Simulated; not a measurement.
# Ir (P6_3/mmc): notebook

The runs below take Ir through single point, equation of state, with PBEsol.

Everything below comes from runs of the program. Logs are shortened: lines on timing, memory, paths and dates and some standing lists are left out, and cuts for length are marked.

### 1 The structure

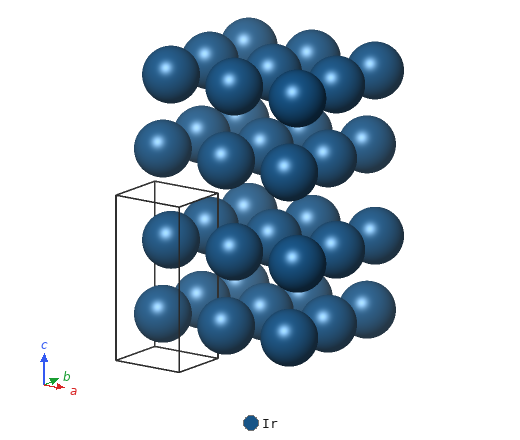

The structure, seen slightly off an axis (iridium blue).

This isn't the form of Ir at room conditions, which is fcc.

### 2 Single point, PBEsol, 13.75 Å³/atom (volume scaled by 0.94)

input.yaml reads:

```yaml
crystal:
  lattice:
    - [2.6952115654, 0.0, 0.0]
    - [-1.3476057827, 2.3341216842, 0.0]
    - [0.0, 0.0, 4.3711972971]
  atoms:
    - { symbol: Ir, position: [0.3333333333, 0.6666666667, 0.25] }
    - { symbol: Ir, position: [0.6666666667, 0.3333333333, 0.75] }
kpoints:
  mp_grid: { grid: [11, 11, 6] }
scf:
  occupations: { method: fermi_dirac, width: 0.05 }
hamiltonian:
  xc: pbesol
  pseudopotentials: { kind: all_electron, lapw: { basis_error: 0.001 } }
output:
  forces: true
  stress: true
  eigenvalues: true
```

Potentials or basis: all-electron LAPW, scalar-relativistic.

Started as:

```sh
> dft run input.yaml --threads 1 --pin off --max-ram 3072MiB --backend cpu --events-out ev --progress --plain --runs-dir out
```

Output:

```text
Warning: RAYON_NUM_THREADS=1 ignored (pool sized by the plan → 1); use --threads N
LAPW: plane waves up to 8.741 Å⁻¹, error target 1.0e-3 eV per atom; small_component_spin mean_spin; Ir in spheres of 1.341 Å, 41 of its electrons in bands, Dirac shells [] (how accurate: hamiltonian.pseudopotentials.lapw.basis_error, Limitations)
Engine: dft, x86_64-unknown-linux-gnu
Pseudopotentials: kind: all_electron
Pseudopotential: Ir, LAPW, valence charge 41, lapw/all_electron/scalar/gaussian/Ir, Koelling and Harmon's equation, gaussian nucleus
Functional definition: PBEsol
  exchange = pbesol_x
  correlation = pbesol_c
Crystal: 2 atoms, lattice volume = 27.499 Å³
Basis set: ecut = 291.1115334075439 eV, 313 PW (Γ), exchange–correlation at level 2
Bands: 50, of which v1, the nominal top of the filled ones, is band 41 counted from 1 (40 counted from 0)
Symmetry: 24 space group operations
Space group: P63/mmc (ITA 194), of the structure as read, at distance tolerance 3.0e-5 Å
k-points: 64 of 726
Non-local potential: Ir, projectors of the file, none
Initial density: superposition of atomic densities (chi_scale 0.1, normalization cell)
Initial wavefunctions: plane waves of lowest kinetic energy (no species holds an atomic orbital)
Functional: x = pbesol(κ = 0.804, μ = 0.12345679012345678), c = pbesol(β = 0.046)
iter 1 solved again at ethr=5.38e-5 eV; its pass at ethr=1.00e-1 eV (dr2=4.41e-2 eV) is discarded
SCF iter   1: F=—  HF=-969779.419058 eV  |F-HF|=—  |Δ(HF+E_count)|=         —  Δρ=2.04e-2  dr2=4.44e-2  ethr=5.38e-5  ⟨swp⟩=3.1  Hψ=20605  notcnv=0
preconditioner: auto → Kerker (q_TF=auto, 3.273 Å⁻¹)  [metal: Δε(μ)=0.008 eV  Ē_g=14.491 eV  σ=0.050 eV  W_gap=0.04  n_scr=22 (ndim 8)  ℏωp=30.0 eV  f_vac=0.000  D(μ)=2.76/eV (n_scr^D=34)]
SCF iter   2: F=—  HF=-969779.262606 eV  |F-HF|=—  |Δ(HF+E_count)|=   1.56e-1  Δρ=8.49e-3  dr2=1.07e-2  ethr=5.38e-5  ⟨swp⟩=2.1  Hψ=9821  notcnv=0
SCF iter   3: F=—  HF=-969779.256086 eV  |F-HF|=—  |Δ(HF+E_count)|=   6.52e-3  Δρ=6.06e-3  dr2=5.99e-3  ethr=1.30e-5  ⟨swp⟩=2.0  Hψ=9300  notcnv=0
SCF iter   4: F=—  HF=-969779.255629 eV  |F-HF|=—  |Δ(HF+E_count)|=   4.57e-4  Δρ=3.31e-3  dr2=2.16e-3  ethr=7.30e-6  ⟨swp⟩=2.0  Hψ=9300  notcnv=0
SCF iter   5: F=—  HF=-969779.255495 eV  |F-HF|=—  |Δ(HF+E_count)|=   1.34e-4  Δρ=1.00e-3  dr2=2.53e-4  ethr=2.64e-6  ⟨swp⟩=2.0  Hψ=9300  notcnv=0
iter 6 solved again at ethr=7.63e-9 eV; its pass at ethr=3.08e-7 eV (dr2=6.26e-6 eV) is discarded
SCF iter   6: F=—  HF=-969779.255479 eV  |F-HF|=—  |Δ(HF+E_count)|=   1.67e-5  Δρ=1.76e-4  dr2=6.25e-6  ethr=7.63e-9  ⟨swp⟩=2.0  Hψ=15814  notcnv=0
SCF iter   7: F=—  HF=-969779.255478 eV  |F-HF|=—  |Δ(HF+E_count)|=   4.15e-7  Δρ=4.54e-5  dr2=5.16e-7  ethr=7.63e-9  ⟨swp⟩=2.0  Hψ=9300  notcnv=0
SCF iter   8: F=-969779.255478 eV  HF=-969779.255478 eV  |F-HF|=3.04e-8  |Δ(HF+E_count)|=   5.70e-8  Δρ=1.50e-5  dr2=6.65e-8  ethr=6.29e-10  ⟨swp⟩=2.0  Hψ=9300  notcnv=0
SCF 1 converged in 8 iterations: F = -969779.255478 eV  dr2 = 6.65e-8
SCF converged after 8 iterations
Free energy (F): -969779.255478 eV
Harris-Foulkes:  -969779.255478 eV  (|F-HF|=3.04e-8)
Internal energy: -969779.232499 eV  (E = F + TS)
E sigma→0 (E₀):  -969779.243988 eV
Entropy (-TS):   -0.022979 eV (-11.490 meV/atom)
Fermi energy:    33.056688 eV
--- Per-component energies (eV) ---
  E_band       = -5656.355355
  E_kinetic    = 1097248.742051
  E_xc         = -18676.895766
  E_electrostatic = -2048351.078784  (all electrons and nuclei)
  E_smearing   = -0.022979  (= −TS)
  E_closure    = -0.000000  (closes the sum)
  E_atoms      = -969759.074522  (free atoms, spherical and without spin; not in F)
  Σ components = -969779.255478   (vs F -969779.255478, Δ=0.00e0)
  Basis errors (estimates in eV, not in F): energy 2.1e-4 per atom: plane waves 2.0e-4 (1.0e-4 summed), levels above the bands 9.9e-138, relativity 6.9e-8, radial functions 1.3e-5, core shells 5.8e-7; eigenvalues (radial functions only) 2.4e-6; not estimated: angular momenta, meshes, grids; target (lapw.basis_error) 1.0e-3; muffin-tin radii Ir 1.341 Å
--- Forces (eV/Å), atoms counted from 1 ---
  atom   1  Ir     0.00000000     0.00000000     0.00000000
  atom   2  Ir     0.00000000    -0.00000000     0.00000000
  max |Σ_I F_I| component: 2.78e-17 eV/Å
--- Stress (GPa, compression-positive) ---
       10.800732       0.000000       0.000000
        0.000000      10.800732       0.000000
        0.000000       0.000000      10.848256
  P = ⅓ Tr σ = 10.8166 GPa (108.166 kbar)
--- Band table (eV; the first three rows and the last of 64) ---
  k-point 0: bands = ["-252.4386", "-252.4386", "-252.4293", "-252.4293", "-252.4293", "-252.4293", "-252.4261", "-252.4261", "-252.4261", "-252.4261", "-60.0276", "-59.9495", "-24.3253", "-24.3193", "-24.3181", "-24.3181", "-24.3126", "-24.3121", "-24.3119", "-24.3119", "-24.3103", "-24.3103", "-24.3098", "-24.3098", "-24.3017", "-24.3012", "-17.3444", "-16.5678", "-16.5678", "-16.4524", "-16.4402", "-16.4402", "21.4634", "24.5248", "28.9193", "29.0226", "29.0226", "29.7204", "29.7204", "30.5626", "30.5626", "32.1092", "33.3589", "33.3589", "40.4010", "46.6146", "48.6312", "49.8228", "54.5203", "54.5203"]
  k-point 1: bands = ["-252.4386", "-252.4386", "-252.4293", "-252.4293", "-252.4293", "-252.4293", "-252.4261", "-252.4261", "-252.4261", "-252.4261", "-60.0224", "-59.9548", "-24.3249", "-24.3198", "-24.3181", "-24.3181", "-24.3133", "-24.3133", "-24.3125", "-24.3121", "-24.3099", "-24.3099", "-24.3088", "-24.3088", "-24.3017", "-24.3012", "-17.2872", "-16.5593", "-16.5593", "-16.5148", "-16.4488", "-16.4488", "21.7858", "24.5455", "28.7688", "28.8964", "28.8964", "29.5545", "29.5545", "30.9464", "30.9464", "31.0504", "33.3470", "33.3470", "41.9122", "46.0745", "48.9799", "49.8245", "52.7679", "52.7679"]
  k-point 2: bands = ["-252.4386", "-252.4386", "-252.4293", "-252.4293", "-252.4293", "-252.4293", "-252.4261", "-252.4261", "-252.4261", "-252.4261", "-60.0082", "-59.9691", "-24.3240", "-24.3210", "-24.3179", "-24.3179", "-24.3153", "-24.3153", "-24.3123", "-24.3120", "-24.3088", "-24.3088", "-24.3080", "-24.3080", "-24.3016", "-24.3013", "-17.1290", "-16.6833", "-16.5361", "-16.5361", "-16.4723", "-16.4723", "22.6664", "24.4359", "28.4542", "28.7898", "28.7898", "29.2011", "29.2011", "29.3172", "31.7554", "31.7554", "33.1484", "33.1484", "45.0270", "45.7885", "47.6697", "51.0231", "52.0453", "52.0453"]
  k-point 63: bands = ["-252.4386", "-252.4386", "-252.4293", "-252.4293", "-252.4293", "-252.4293", "-252.4260", "-252.4260", "-252.4260", "-252.4260", "-59.9343", "-59.9343", "-24.3196", "-24.3196", "-24.3185", "-24.3185", "-24.3178", "-24.3178", "-24.3115", "-24.3115", "-24.3087", "-24.3087", "-24.3080", "-24.3080", "-24.3056", "-24.3056", "-17.1672", "-17.1672", "-16.9351", "-16.9351", "-16.6142", "-16.6142", "26.2400", "26.2400", "27.4327", "27.4327", "28.6860", "28.6860", "30.6196", "30.6196", "33.4658", "33.4658", "39.6726", "39.6726", "41.2460", "41.2460", "43.9373", "43.9373", "51.3145", "51.3145"]
```

Wall time 31 s (1 thread of Intel Xeon at 2.70GHz, shared host); peak memory 0.45 GiB.

Results:

- Free energy: -969779.2555 eV
- Pressure: 10.8 GPa
- Band gap on the k mesh: none (metal or under the smearing width)

### 3 Single point, PBEsol, 14.04 Å³/atom (volume scaled by 0.96)

input.yaml, as its differences from that of step 2:

```diff
@@ -2,5 +2,5 @@
   lattice:
-    - [2.6952115654, 0.0, 0.0]
-    - [-1.3476057827, 2.3341216842, 0.0]
-    - [0.0, 0.0, 4.3711972971]
+    - [2.7141925539, 0.0, 0.0]
+    - [-1.3570962769, 2.3505597024, 0.0]
+    - [0.0, 0.0, 4.4019813909]
   atoms:
```

Potentials or basis: all-electron LAPW, scalar-relativistic.

Started as:

```sh
> dft run input.yaml --threads 1 --pin off --max-ram 3072MiB --backend cpu --events-out ev --progress --plain --runs-dir out
```

Wall time 39 s (1 thread of Intel Xeon at 2.70GHz, shared host); peak memory 0.45 GiB.

It converged, with:

- Free energy: -969779.2787 eV
- Pressure: 2.1 GPa
- Band gap on the k mesh: none (metal or under the smearing width)

### 4 Single point, PBEsol, 14.33 Å³/atom (volume scaled by 0.98)

input.yaml, as its differences from that of step 3:

```diff
@@ -2,5 +2,5 @@
   lattice:
-    - [2.7141925539, 0.0, 0.0]
-    - [-1.3570962769, 2.3505597024, 0.0]
-    - [0.0, 0.0, 4.4019813909]
+    - [2.7329117147, 0.0, 0.0]
+    - [-1.3664558574, 2.3667709712, 0.0]
+    - [0.0, 0.0, 4.4323408426]
   atoms:
```

Started as:

```sh
> dft run input.yaml --threads 1 --pin off --max-ram 3072MiB --backend cpu --events-out ev --progress --plain --runs-dir out
```

It took 41 s on 1 thread of Intel Xeon at 2.70GHz, shared host; peak memory 0.45 GiB.

Results (log left out):

```
Free energy            : -969779.2720 eV
Pressure               : -5.6 GPa
Band gap on the k mesh : none (metal or under the smearing width)
```

### 5 Single point, PBEsol, 14.63 Å³/atom

input.yaml, as its differences from that of step 4:

```diff
@@ -2,5 +2,5 @@
   lattice:
-    - [2.7329117147, 0.0, 0.0]
-    - [-1.3664558574, 2.3667709712, 0.0]
-    - [0.0, 0.0, 4.4323408426]
+    - [2.7513778946, 0.0, 0.0]
+    - [-1.3756889473, 2.3827631521, 0.0]
+    - [0.0, 0.0, 4.46229]
   atoms:
```

Started as:

```sh
> dft run input.yaml --threads 1 --pin off --max-ram 3072MiB --backend cpu --events-out ev --progress --plain --runs-dir out
```

Run time: 28 s. Hardware: 1 thread of Intel Xeon at 2.70GHz, shared host; peak memory 0.45 GiB.

Results (log left out):

| Quantity | Value |
| --- | --- |
| Free energy | -969779.2389 eV |
| Pressure | -12.4 GPa |
| Band gap on the k mesh | none (metal or under the smearing width) |

### 6 Single point, PBEsol, 14.92 Å³/atom (volume scaled by 1.02)

input.yaml, as its differences from that of step 5:

```diff
@@ -2,5 +2,5 @@
   lattice:
-    - [2.7513778946, 0.0, 0.0]
-    - [-1.3756889473, 2.3827631521, 0.0]
-    - [0.0, 0.0, 4.46229]
+    - [2.7695994713, 0.0, 0.0]
+    - [-1.3847997356, 2.3985435004, 0.0]
+    - [0.0, 0.0, 4.4918424506]
   atoms:
```

Potentials or basis: all-electron LAPW, scalar-relativistic.

Started as:

```sh
> dft run input.yaml --threads 1 --pin off --max-ram 3072MiB --backend cpu --events-out ev --progress --plain --runs-dir out
```

Run time: 31 s. Hardware: 1 thread of Intel Xeon at 2.70GHz, shared host; peak memory 0.45 GiB.

The run converged. Its results:

```
Free energy            : -969779.1826 eV
Pressure               : -18.4 GPa
Band gap on the k mesh : none (metal or under the smearing width)
```

### 7 Single point, PBEsol, 15.21 Å³/atom (volume scaled by 1.04)

input.yaml, as its differences from that of step 6:

```diff
@@ -2,5 +2,5 @@
   lattice:
-    - [2.7695994713, 0.0, 0.0]
-    - [-1.3847997356, 2.3985435004, 0.0]
-    - [0.0, 0.0, 4.4918424506]
+    - [2.7875843874, 0.0, 0.0]
+    - [-1.3937921937, 2.4141188946, 0.0]
+    - [0.0, 0.0, 4.5210110761]
   atoms:
```

Started as:

```sh
> dft run input.yaml --threads 1 --pin off --max-ram 3072MiB --backend cpu --events-out ev --progress --plain --runs-dir out
```

It took 40 s on 1 thread of Intel Xeon at 2.70GHz, shared host; peak memory 0.45 GiB.

Results (log left out):

* Free energy: -969779.1057 eV
* Pressure: -23.6 GPa
* Band gap on the k mesh: none (metal or under the smearing width)

### 8 Single point, PBEsol, 15.50 Å³/atom (volume scaled by 1.06)

input.yaml, as its differences from that of step 7:

```diff
@@ -2,5 +2,5 @@
   lattice:
-    - [2.7875843874, 0.0, 0.0]
-    - [-1.3937921937, 2.4141188946, 0.0]
-    - [0.0, 0.0, 4.5210110761]
+    - [2.8053401807, 0.0, 0.0]
+    - [-1.4026700903, 2.4294958627, 0.0]
+    - [0.0, 0.0, 4.5498081014]
   atoms:
```

Started as:

```sh
> dft run input.yaml --threads 1 --pin off --max-ram 3072MiB --backend cpu --events-out ev --progress --plain --runs-dir out
```

It took 51 s on 1 thread of Intel Xeon at 2.70GHz, shared host; peak memory 0.45 GiB.

It converged, with:

```yaml
Free_energy: -969779.0109 eV
Pressure: -28.2 GPa
Band_gap_on_the_k_mesh: none (metal or under the smearing width)
```

### 9 Equation of state, PBEsol

Potentials or basis: all-electron LAPW, scalar-relativistic.

This step only gathers the single runs of the series.

What came out:

* Equilibrium volume: 14.12 Å³/atom
* Bulk modulus at fixed shape and positions: 383 GPa
* Pressure derivative of the bulk modulus: 5.1

Energy against volume, from the lowest point:
```csv
volume (Å³/atom),energy (meV/atom)
13.749,11.62
14.042,0.00
14.335,3.34
14.627,19.89
14.920,48.07
15.212,86.49
15.505,133.91
```

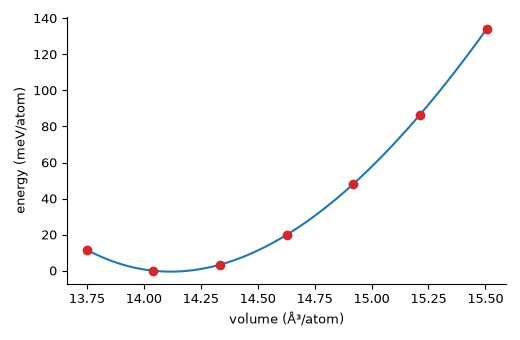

Energy against volume with the fitted curve.

Caveat: the cell was scaled at fixed shape and fractional positions, which overstates the stiffness of a crystal with free parameters, most of all of layers and chains. Spin-orbit coupling is left out, which matters for the levels of Ir.
